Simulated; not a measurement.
**What a change does: single-point calculation on AlGaN₂**

System: AlGaN₂ (4 atoms in the cell).
Method of run 1: DFT r2SCAN, scalar-relativistic, plane waves, PAW, no spin polarisation.

The structure derives from a Materials Project entry. Text and figures count atoms from 1; the logs count them from 0 in places.

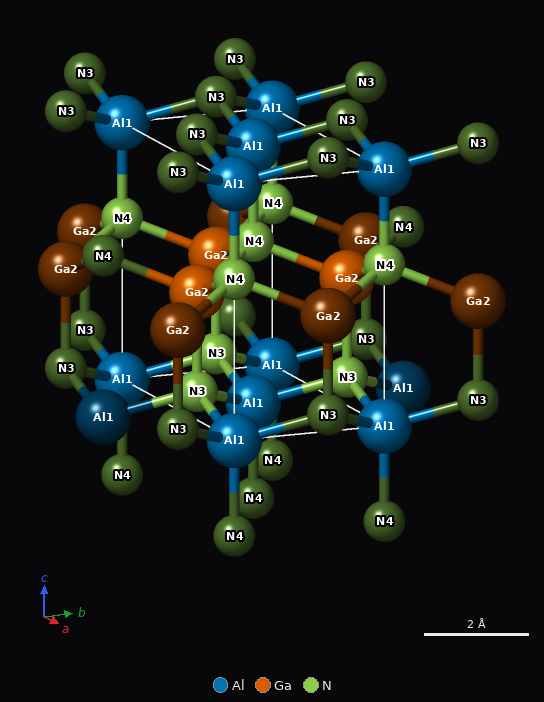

Figure 1. The structure as given in the input (ball-and-stick view of the cell 2 times as large as that of the calculation, set on its symmetry axes, seen slightly off an axis; neighbours outside the cell are drawn fainter; atoms are numbered from 1 in the order of the input). An atom can appear more than once, as a periodic image. Near neighbours in the periodic cell (some may lie outside the picture): Al has 4 N at 1.89 to 1.95 Å; Ga has 4 N at 1.95 to 1.98 Å; N has 3 Al at 1.92 to 1.95 Å and 1 Ga at 1.96 Å; N has 1 Al at 1.89 Å and 3 Ga at 1.95 to 1.98 Å.

**Input, run 1**
```yaml
crystal:
  lattice:
    - [3.1452826441, 0.0, 0.0]
    - [-1.572641322, 2.7919920387, 0.0]
    - [0.0, 0.0, 5.09689373]
  atoms:
    - { symbol: Al, position: [0.0, 0.0, 0.99926377] }
    - { symbol: Ga, position: [0.6666666667, 0.3333333333, 0.49717421] }
    - { symbol: "N", position: [0.6666666667, 0.3333333333, 0.11180364] }
    - { symbol: "N", position: [0.0, 0.0, 0.62815839] }
basis:
  ecutwfc: 500
kpoints:
  mp_grid: { grid: [12, 12, 6] }
hamiltonian:
  xc: r2scan
scf:
  occupations: { method: gaussian, width: 0.05 }
output:
  forces: true
  stress: true
  eigenvalues: true
  write_density: true
  write_potential: true
  elf: true
  volumetric_format: npy
```

Launched with:
```bash
dft run input.yaml --threads 1 --pin off --max-ram 2560MiB --backend cpu --events-out ev --progress --plain --runs-dir out
```

Hardware: 1 thread of Intel Xeon @ 2.50GHz (Skylake/Cascade Lake), 189 GiB of memory available, shared host.

**Output, shortened to warnings, some set-up lines, iterations and results (run 1)**
```
Basis set: ecut = 500 eV, 1113 PW (Γ), exchange–correlation on 96×96×160 points (64 copies of the dense FFT grid, shifted against one another)
Symmetry: 2 space group operations
k-points: 242 of 864 (time reversal used)
Initial density: superposition of atomic densities (neutral atoms: chi_scale 0, normalization atom), corrected by the library's trained network
[...]
SCF iter   1: F=—  HF=-5104.707861 eV  |F-HF|=—  |Δ(HF+E_count)|=         —  Δρ=9.80e-3  dr2=2.59e-2  dr2_τ=2.30e-1  ethr=1.77e-3  ⟨swp⟩=5.3  Hψ=20672  notcnv=0
SCF iter   2: F=—  HF=-5104.802396 eV  |F-HF|=—  |Δ(HF+E_count)|=   9.45e-2  Δρ=4.46e-3  dr2=5.50e-3  dr2_τ=2.11e-4  ethr=9.94e-5  ⟨swp⟩=2.1  Hψ=10202  notcnv=0
SCF iter   3: F=—  HF=-5104.802040 eV  |F-HF|=—  |Δ(HF+E_count)|=   3.56e-4  Δρ=2.77e-3  dr2=1.35e-3  dr2_τ=9.97e-5  ethr=2.11e-5  ⟨swp⟩=2.0  Hψ=7841  notcnv=0
SCF iter   4: F=—  HF=-5104.802007 eV  |F-HF|=—  |Δ(HF+E_count)|=   3.27e-5  Δρ=6.64e-4  dr2=2.11e-4  dr2_τ=5.23e-5  ethr=5.18e-6  ⟨swp⟩=2.3  Hψ=6208  notcnv=0
SCF iter   5: F=—  HF=-5104.801970 eV  |F-HF|=—  |Δ(HF+E_count)|=   3.75e-5  Δρ=1.78e-4  dr2=1.43e-5  dr2_τ=1.67e-6  ethr=8.12e-7  ⟨swp⟩=2.0  Hψ=6744  notcnv=0
SCF iter   6: F=—  HF=-5104.801967 eV  |F-HF|=—  |Δ(HF+E_count)|=   2.90e-6  Δρ=5.73e-5  dr2=1.10e-6  dr2_τ=1.77e-7  ethr=5.48e-8  ⟨swp⟩=2.0  Hψ=5788  notcnv=0
SCF iter   7: F=—  HF=-5104.801967 eV  |F-HF|=—  |Δ(HF+E_count)|=   4.39e-8  Δρ=2.60e-5  dr2=2.08e-7  dr2_τ=1.07e-8  ethr=4.23e-9  ⟨swp⟩=2.0  Hψ=5572  notcnv=0
SCF iter   8: F=-5104.801967 eV  HF=-5104.801967 eV  |F-HF|=4.57e-10  |Δ(HF+E_count)|=   1.69e-8  Δρ=3.77e-6  dr2=2.49e-9  dr2_τ=2.89e-10  ethr=3.85e-10  ⟨swp⟩=7.6  Hψ=22964  …
SCF 1 converged in 8 iterations: F = -5104.801967 eV  dr2 = 2.49e-9
SCF converged after 8 iterations
Free energy (F): -5104.801967 eV
Harris-Foulkes:  -5104.801967 eV  (|F-HF|=4.57e-10)
Internal energy: -5104.801967 eV  (E = F + TS)
E sigma→0 (E₀):  -5104.801967 eV
Fermi energy:    9.582788 eV
--- Per-component energies (eV) ---
  E_band       = -19.211345
  E_kinetic    = 405.402114
  E_local      = -2575.532368  (includes V_loc(G=0)·N_el)
  E_nonlocal   = 530.409729
  E_hartree    = 1172.004763
  E_xc         = -219.878392
  E_vxc        = -261.801126  (∫ρ·V_xc dr)
  E_paw        = -2739.681258  (= ΣΔE_a)
  E_vpaw       = -475.917954  (= ΣTr[D̂ρ^β])
  E_aug_tail   = -0.000008  (compensation charges beyond the density's cutoff)
  E_vtau       = 14.219475  (kinetic-family band-sum trace: ∫τ·v_τ [+ j·A + Jᵃ·Aᵃ] dr)
  E_ewald      = -1676.754238
  E_core_change = -0.772307  (= ΣΔE_core)
  E_smearing   = -0.000000  (= −TS)
  E_closure    = -0.000000  (closes the sum)
  Σ components = -5104.801967   (vs F -5104.801967, Δ=0.00e0)
--- Forces (eV/Å), atoms counted from 1 ---
  atom   1  Al    -0.00000000    -0.14303892     0.10583989
  atom   2  Ga     0.00000000     0.16893041     0.14849474
  atom   3  N      0.00000000     0.18343824    -0.04226845
  atom   4  N     -0.00000000    -0.20933135    -0.21204707
  max |Σ_I F_I| component: 1.91e-5 eV/Å
--- Stress (GPa, compression-positive) ---
       -2.793188      -0.000000      -0.000000
       -0.000000     -10.662873      -0.056128
       -0.000000      -0.056040      -1.851441
  P = ⅓ Tr σ = -5.1025 GPa (-51.025 kbar)
```

Run 2 used a changed input.

**The two runs side by side**

```tsv
quantity	run 1	run 2
outcome	converged	converged
free energy per atom (eV)	−1276.2005	−1276.1688
gap on the mesh (eV)	3.15	3.51
pressure (GPa)	−5.10	11.82
volume per atom (Å³)	11.19	10.37
largest force (eV/Å)	0.298	0.828
SCF iterations	8	8
irreducible k-points	242	242
plane waves at Γ	1113	1071
wall time (shared host)	79 s	97 s
```

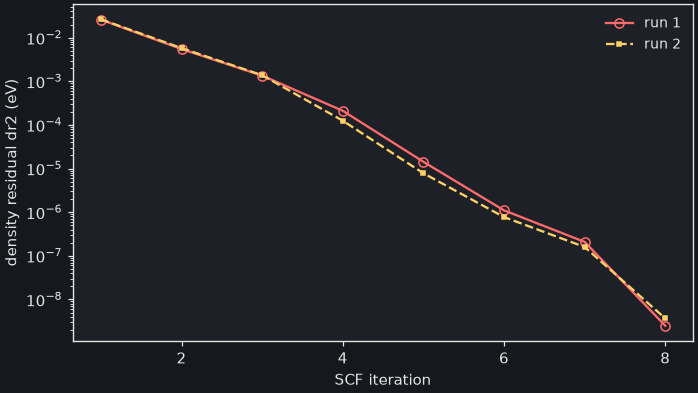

Figure 2. Convergence of the two runs: density residual dr2 against the SCF iteration. Run 1 takes 8 iterations in all, and run 2 takes 8.

Which change of the input explains these differences?

The change (lines with − go, lines with + come):
```diff
-    - [-1.572641322, 2.7919920387, 0.0]
+    - [-1.572641322, 2.5876999383, 0.0]
```

With the same functional and potentials, run 2 lies 31.7 meV per atom higher. The gap on the mesh goes from 3.15 to 3.51 eV. The pressure goes from −5.10 to 11.82 GPa. The largest force goes from 0.298 to 0.828 eV/Å. The volume per atom goes from 11.19 to 10.37 Å³. The number of SCF iterations is the same. The plane waves at Γ go from 1113 to 1071.

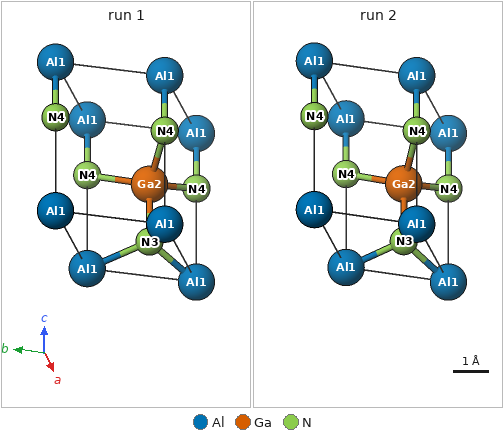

Figure 3. The two input geometries at one scale (ball-and-stick view of the cell of the calculation, seen at an oblique angle). The atoms keep their places relative to the cell (all moves are under 0.005 Å). The drawn cell changes as follows: a stays at 3.145 Å, b 3.204 → 3.028 Å (−5.5 %), c stays at 5.097 Å, γ 119.4° → 121.3°; the volume changes by −7.3 %. Among the contacts that change: Al1–N3 1.948 → 1.818 Å, Ga2–N4 1.977 → 1.850 Å.

**Output, shortened to warnings, some set-up lines, iterations and results (run 2)**
```
Basis set: ecut = 500 eV, 1071 PW (Γ), exchange–correlation on 96×96×160 points (64 copies of the dense FFT grid, shifted against one another)
Symmetry: 2 space group operations
k-points: 242 of 864 (time reversal used)
Initial density: superposition of atomic densities (neutral atoms: chi_scale 0, normalization atom), corrected by the library's trained network
[...]
SCF iter   1: F=—  HF=-5104.566040 eV  |F-HF|=—  |Δ(HF+E_count)|=         —  Δρ=1.01e-2  dr2=2.64e-2  dr2_τ=2.88e-1  ethr=1.77e-3  ⟨swp⟩=5.5  Hψ=21427  notcnv=0
SCF iter   2: F=—  HF=-5104.675693 eV  |F-HF|=—  |Δ(HF+E_count)|=   1.10e-1  Δρ=4.64e-3  dr2=5.77e-3  dr2_τ=2.38e-4  ethr=1.01e-4  ⟨swp⟩=2.2  Hψ=10225  notcnv=0
SCF iter   3: F=—  HF=-5104.675227 eV  |F-HF|=—  |Δ(HF+E_count)|=   4.66e-4  Δρ=2.90e-3  dr2=1.38e-3  dr2_τ=1.12e-4  ethr=2.22e-5  ⟨swp⟩=2.0  Hψ=7852  notcnv=0
SCF iter   4: F=—  HF=-5104.675149 eV  |F-HF|=—  |Δ(HF+E_count)|=   7.71e-5  Δρ=5.83e-4  dr2=1.25e-4  dr2_τ=3.83e-5  ethr=5.29e-6  ⟨swp⟩=2.4  Hψ=6321  notcnv=0
SCF iter   5: F=—  HF=-5104.675138 eV  |F-HF|=—  |Δ(HF+E_count)|=   1.18e-5  Δρ=1.42e-4  dr2=7.80e-6  dr2_τ=9.34e-7  ethr=4.80e-7  ⟨swp⟩=2.0  Hψ=6817  notcnv=0
SCF iter   6: F=—  HF=-5104.675135 eV  |F-HF|=—  |Δ(HF+E_count)|=   2.97e-6  Δρ=5.24e-5  dr2=7.72e-7  dr2_τ=1.37e-7  ethr=3.00e-8  ⟨swp⟩=2.1  Hψ=6783  notcnv=0
SCF iter   7: F=—  HF=-5104.675135 eV  |F-HF|=—  |Δ(HF+E_count)|=   2.65e-8  Δρ=2.25e-5  dr2=1.59e-7  dr2_τ=9.66e-9  ethr=3.85e-10  ⟨swp⟩=9.2  Hψ=32188  notcnv=0
SCF iter   8: F=-5104.675135 eV  HF=-5104.675135 eV  |F-HF|=4.87e-10  |Δ(HF+E_count)|=   8.86e-9  Δρ=4.50e-6  dr2=3.67e-9  dr2_τ=2.23e-10  ethr=3.85e-10  ⟨swp⟩=7.5  Hψ=22620  …
SCF 1 converged in 8 iterations: F = -5104.675135 eV  dr2 = 3.67e-9
SCF converged after 8 iterations
Free energy (F): -5104.675135 eV
Harris-Foulkes:  -5104.675135 eV  (|F-HF|=4.87e-10)
Internal energy: -5104.675135 eV  (E = F + TS)
E sigma→0 (E₀):  -5104.675135 eV
Fermi energy:    10.925137 eV
--- Per-component energies (eV) ---
  E_band       = 3.412617
  E_kinetic    = 412.292788
  E_local      = -2537.672563  (includes V_loc(G=0)·N_el)
  E_nonlocal   = 531.455333
  E_hartree    = 1161.814688
  E_xc         = -222.217042
  E_vxc        = -264.953455  (∫ρ·V_xc dr)
  E_paw        = -2739.902030  (= ΣΔE_a)
  E_vpaw       = -475.640546  (= ΣTr[D̂ρ^β])
  E_aug_tail   = -0.000010  (compensation charges beyond the density's cutoff)
  E_vtau       = 14.303368  (kinetic-family band-sum trace: ∫τ·v_τ [+ j·A + Jᵃ·Aᵃ] dr)
  E_ewald      = -1709.673992
  E_core_change = -0.772307  (= ΣΔE_core)
  E_smearing   = -0.000000  (= −TS)
  E_closure    = 0.000000  (closes the sum)
  Σ components = -5104.675135   (vs F -5104.675135, Δ=0.00e0)
--- Forces (eV/Å), atoms counted from 1 ---
  atom   1  Al     0.00000000     0.62700894    -0.30731944
  atom   2  Ga    -0.00000000    -0.67818306    -0.39516720
  atom   3  N     -0.00000000    -0.70407878     0.36404385
  atom   4  N      0.00000000     0.75526472     0.33852357
  max |Σ_I F_I| component: 8.08e-5 eV/Å
--- Stress (GPa, compression-positive) ---
        5.819594       0.000000       0.000000
        0.000000      26.305814       0.254414
        0.000000       0.254584       3.343103
  P = ⅓ Tr σ = 11.8228 GPa (118.228 kbar)
```
